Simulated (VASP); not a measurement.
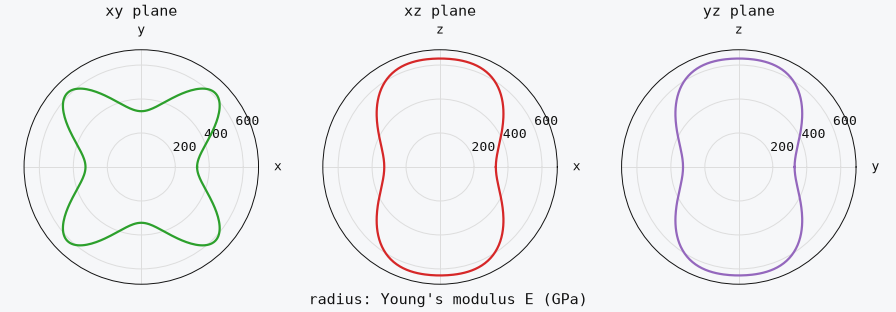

The figure shows the Young's modulus as a function of direction in the xy, xz and yz planes.

Computed with VASP 6.6.1: plane-wave DFT, no spin polarisation; elastic constants in Voigt order on the axes of the given cell. Level: LDA.

Question: For which of these solids was it computed?
A. BaO, Fm-3m (No. 225), 20.6 Å³/atom
B. GaSb, F-43m (No. 216), 27.7 Å³/atom
C. SiO₂, P4_2/mnm (No. 136), 7.7 Å³/atom

Answer: C, SiO₂: E along x, y, z: 328, 328, 638 GPa. The others give: BaO, E along x, y, z: 138, 138, 138 GPa; GaSb, E along x, y, z: 60.8, 60.8, 60.8 GPa.

Cost: 3 timed runs behind this (LDA elastic-constant; inputs of 2 to 6 atoms) took 5.1 to 18 min of wall time each, on 1 to 2 MPI ranks of Intel Xeon 6975P-C (Granite Rapids). The hosts were shared with other jobs, which can slow a run.
